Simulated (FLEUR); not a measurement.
**Energy of PtS along an even scaling of the cell**

System: PtS (4 atoms in the cell).
Method: Kohn-Sham DFT of a periodic cell, PBEsol, all-electron, no spin polarisation (FLEUR MaX-R8.1 (later development tree)).

The 7 runs differ only in the geometry, by an even scaling of the cell at fixed fractional positions. The structure derives from a Materials Project entry.

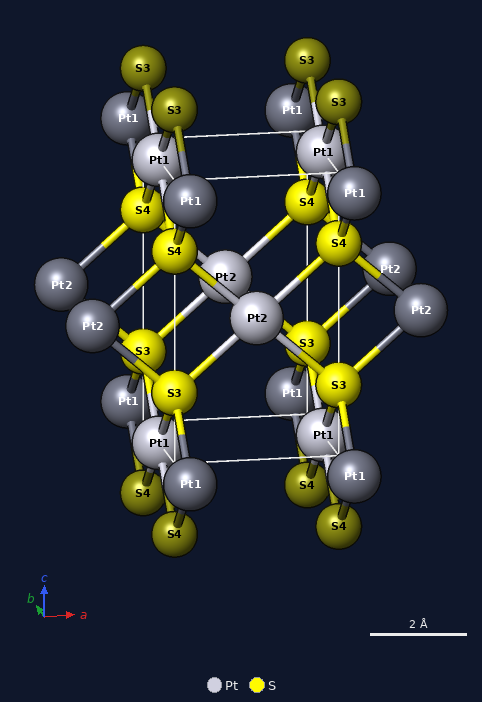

Figure 1. The structure of run 4 (ball-and-stick view of the cell of the calculation, seen slightly off an axis; neighbours outside the cell are drawn fainter; atoms are numbered from 1 in the order of the input). An atom can appear more than once, as a periodic image.

### Input of run 4
```
<?xml version="1.0" encoding="UTF-8" standalone="no"?>
<fleurInput fleurInputVersion="0.39">
   <comment>
      PtS                                                                                                 
   </comment>
   <calculationSetup>
      <cutoffs Kmax="6.12" Gmax="19.0" GmaxXC="19.0" numbands="0"/>
      <scfLoop itmax="60" minDistance="0.00001" maxIterBroyd="15" imix="Anderson" alpha="0.05" precondParam="0.0" spinf="2.0" sdNocoIR="T"/>
      <coreElectrons ctail="T" frcor="F" kcrel="0" coretail_lmax="0"/>
      <xcFunctional name="PBEs" relativisticCorrections="F"/>
      <magnetism jspins="1"/>
      <soc l_soc="F" theta="0.0" phi="0.0" spav="F"/>
      <expertModes spex="0" secvar="F"/>
      <geometryOptimization l_f="T" forcealpha="1.0" forcemix="BFGS" epsdisp="0.0005" epsforce="0.0002"/>
      <ldaU l_linMix="F" mixParam="0.05" spinf="1.0"/>
   </calculationSetup>
   <cell>
      <bzIntegration valenceElectrons="48.0" mode="hist" fermiSmearingEnergy="0.00183747">
         <kPointListSelection listName="default-1"/>
         <!-- k-points included here -->
         <xi:include xmlns:xi="http://www.w3.org/2001/XInclude" href="kpts.xml"> </xi:include>
      </bzIntegration>
      <!-- symmetry operations included here -->
      <xi:include xmlns:xi="http://www.w3.org/2001/XInclude" href="sym.xml"> </xi:include>
      <bulkLattice scale="1.0">
         <bravaisMatrix>
            <row-1>    6.6035756225959110     0.0000000000000000     0.0000000000000000</row-1>
            <row-2>    0.0000000000000000     6.6035756225959110     0.0000000000000000</row-2>
            <row-3>    0.0000000000000000     0.0000000000000000    11.5581203496643568</row-3>
         </bravaisMatrix>
      </bulkLattice>
   </cell>
   <atomSpecies>
      <species name="Platinum (Pt)" element="Pt" atomicNumber="78">
         <mtSphere radius="2.2" gridPoints="801" logIncrement="0.017"/>
         <atomicCutoffs lmax="10" lnonsphr="10"/>
         <electronConfig flipSpins="F">
            <coreConfig>(1s1/2) (2s1/2) (2p1/2) (2p3/2) (3s1/2) (3p1/2) (3p3/2) (4s1/2) (3d3/2) (3d5/2) (4p1/2) (4p3/2) (4d3/2) (4d5/2) (4f5/2) (4f7/2)</coreConfig>
            <valenceConfig>(5s1/2) (5p1/2) (5p3/2) (6s1/2) (5d3/2) (5d5/2)</valenceConfig>
            <stateOccupation state="(6s1/2)" spinUp="0.500000" spinDown="0.500000"/>
            <stateOccupation state="(5d3/2)" spinUp="1.800000" spinDown="1.800000"/>
            <stateOccupation state="(5d5/2)" spinUp="2.700000" spinDown="2.700000"/>
         </electronConfig>
         <energyParameters s="6" p="6" d="5" f="5"/>
         <lo type="SCLO" l="0" n="5" eDeriv="0"/>
         <lo type="SCLO" l="1" n="5" eDeriv="0"/>
         <lo type="SCLO" l="1" n="5" eDeriv="1"/>
         <lo type="SCLO" l="2" n="5" eDeriv="2"/>
         <lo type="SCLO" l="3" n="5" eDeriv="2"/>
      </species>
      <species name="Sulfur (S)" element="S" atomicNumber="16">
         <mtSphere radius="1.6" gridPoints="547" logIncrement="0.021"/>
         <atomicCutoffs lmax="8" lnonsphr="8"/>
         <electronConfig flipSpins="F">
            <coreConfig>(1s1/2) (2s1/2) (2p1/2) (2p3/2)</coreConfig>
            <valenceConfig>(3s1/2) (3p1/2) (3p3/2)</valenceConfig>
            <stateOccupation state="(3p1/2)" spinUp="0.666667" spinDown="0.666667"/>
            <stateOccupation state="(3p3/2)" spinUp="1.333333" spinDown="1.333333"/>
         </electronConfig>
         <energyParameters s="3" p="3" d="3" f="4"/>
         <lo type="SCLO" l="0" n="3" eDeriv="2"/>
         <lo type="SCLO" l="1" n="3" eDeriv="2"/>
         <lo type="SCLO" l="2" n="3" eDeriv="2"/>
         <lo type="SCLO" l="3" n="4" eDeriv="2"/>
      </species>
   </atomSpecies>
   <atomGroups>
      <atomGroup species="Platinum (Pt)">
         <relPos label="                   1">.0000000000 1.000/2.000 .0000000000</relPos>
         <relPos label="                   2">1.000/2.000 .0000000000 1.000/2.000</relPos>
         <force calculate="T" relaxXYZ="TTT"/>
      </atomGroup>
      <atomGroup species="Sulfur (S)">
         <relPos label="                   3">.0000000000 .0000000000 1.000/4.000</relPos>
         <relPos label="                   4">.0000000000 .0000000000 -1.000/4.000</relPos>
         <force calculate="T" relaxXYZ="TTT"/>
      </atomGroup>
   </atomGroups>
   <output dos="F" band="F" slice="F">
      <checks vchk="F" cdinf="F"/>
      <bandDOS minEnergy="-.5*Htr" maxEnergy="0.5*Htr" sigma="0.015" storeEVData="T"/>
      <vacuumDOS vacdos="F" integ="F" star="F" nstars="0" locx1="0.0" locy1="0.0" locx2="0.0" locy2="0.0" nstm="0" tworkf="0.0"/>
      <unfoldingBand unfoldBand="F" supercellX="1" supercellY="1" supercellZ="1"/>
      <plotting iplot="0" polar="F">
         <plot TwoD="T" vec1="  1.0  0.0  0.0" vec2="  0.0  1.0  0.0" vec3="  0.0  0.0  1.0" zero="  0.0  0.0  0.0" file="plot"/>
      </plotting>
      <chargeDensitySlicing numkpt="0" minEigenval="0.0" maxEigenval="0.0" nnne="0" pallst="F"/>
      <specialOutput eonly="F"/>
      <moessbauerParams electricFieldGradient="T" isomerShift="T" coreHyperfine="T" valenceHyperfine="T"/>
      <magneticCircularDichroism mcd="F" energyLo="-10.0" energyUp="0.0"/>
   </output>
  <!-- We include the file relax.xml here to enable relaxations (see documentation) -->
  <xi:include xmlns:xi="http://www.w3.org/2001/XInclude" href="relax.xml"> <xi:fallback/> </xi:include>
</fleurInput>
```

Command:
```bash
inpgen -f crystal.txt -profile fastHighL; mpirun -n 4 fleur_MPI -pe_per_kpt 1
```

Run 5 has the same physical settings and fractional positions; its lattice vectors (Å) are:
```
   3.517605    0.000000    0.000000
   0.000000    3.517605    0.000000
   0.000000    0.000000    6.156800
```

### Results, with one run withheld

| run | volume per atom (Å³) | free energy per atom, from the lowest run given (meV) | gap on the mesh (eV) |
| --- | --- | --- | --- |
| 1 | 17.552 | 17.23 | 0.72 |
| 2 | 17.925 | 4.30 | 0.61 |
| 3 | 18.298 | 0.00 | 0.51 |
| 4 | 18.672 | 3.34 | 0.42 |
| 5 | 19.045 | ? | ? |
| 6 | 19.419 | 29.47 | 0.25 |
| 7 | 19.792 | 50.76 | 0.17 |

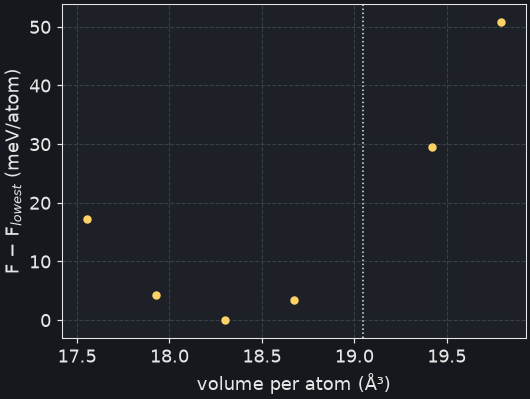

Figure 2. Free energy per atom of the runs given; the dotted line marks run 5.

Fit the runs given and predict run 5.

A cubic polynomial in V^(−2/3) (the Birch–Murnaghan form), fitted to the 6 runs given, misses them by under 0.01 meV per atom. With x = V^(−2/3) − 0.14254 Å⁻², it reads F = 1.8845 − 2724.5 x + 9.7584e+05 x² + 3.6687e+06 x³ (meV per atom). At run 5 it gives 13.41 meV per atom, and the run itself gives 13.42. The fit has its minimum at 18.314 Å³ per atom, where V d²F/dV² gives 160 GPa. Cell shape and fractional positions are held, so this is the stiffness under even scaling; the relaxed bulk modulus wasn't computed. The gap on the mesh goes, without turning, from 0.72 eV in run 1 to 0.17 eV in run 7; run 5 has 0.33 eV. These are gaps of this functional on this mesh, which can miss the band edges; they aren't the measured gap.

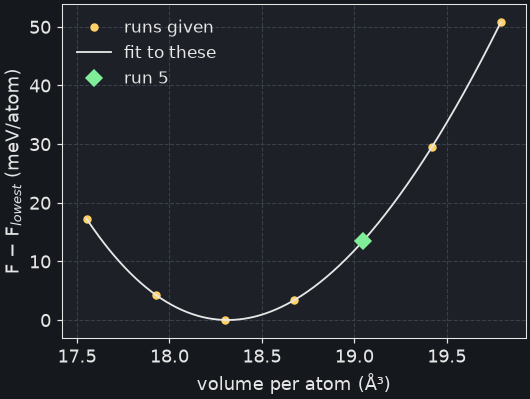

Figure 3. The fit and the withheld run.

### Output (run 5)
```
Welcome to FLEUR        (www.flapw.de)
      MaX-Release 8.1          (www.max-centre.eu)

 ========== k-point set info ==========
 Selected k-point list: default-1
 k-point list type: mesh
 8 x 8 x 5
 Number of k points: 45

 ------------Calculation Setup---------------------------
 Number of MPI-tasks      :            4
 Number of PE/node        :            4
 Number of OMP-threads    :            1
 Using exactly            1  PE per kpt
 k-points in parallel     :            4
 Using exactly            1  PE per kpt
 Using exactly            1  PE per kpt
 pe's per k-point         :            1
 No of k-point loops      :           11
 Info/Warning             : your k-point parallelism is not fully load-balanced
 Using exactly            1  PE per kpt
 Eigenvalue solver        :       lapack
 Number of basis functions:         2154
 Approximate size of matrices (H+S) per k-point:         0.069 GB
 --------------------------------------------------------

 Iteration:     1   Distance:      15.52622127 me/bohr^3

 Iteration:     2   Distance:      13.71753535 me/bohr^3

 Iteration:     3   Distance:       7.35502700 me/bohr^3

 Iteration:     4   Distance:       2.36465647 me/bohr^3

 Iteration:     5   Distance:       1.37379730 me/bohr^3

 Iteration:     6   Distance:       0.20403334 me/bohr^3

 Iteration:     7   Distance:       0.17288174 me/bohr^3

 Iteration:     8   Distance:       0.04102105 me/bohr^3

 Iteration:     9   Distance:       0.01070458 me/bohr^3

 Iteration:    10   Distance:       0.00621975 me/bohr^3

 Iteration:    11   Distance:       0.00102404 me/bohr^3

 Iteration:    12   Distance:       0.00101130 me/bohr^3

 Iteration:    13   Distance:       0.00017018 me/bohr^3

 Iteration:    14   Distance:       0.00003092 me/bohr^3

 Iteration:    15   Distance:       0.00001601 me/bohr^3

 Iteration:    16   Distance:       0.00001391 me/bohr^3

 Iteration:    17   Distance:       0.00000669 me/bohr^3

 ********************************************************************
 Run finished successfully
 Stop message:
   all done
 ********************************************************************
```

Notes: Spin–orbit coupling is left out, which matters for Pt.

Wall time of the runs with 4 atoms in the input: PBEsol equation of state (6 runs), 3.7 to 5.5 min each; PBEsol single point, 5.2 min. They ran on 4 MPI ranks of AMD EPYC 9R45 (Zen 5). Each time covers all that its run computed. The hosts were shared with other jobs.
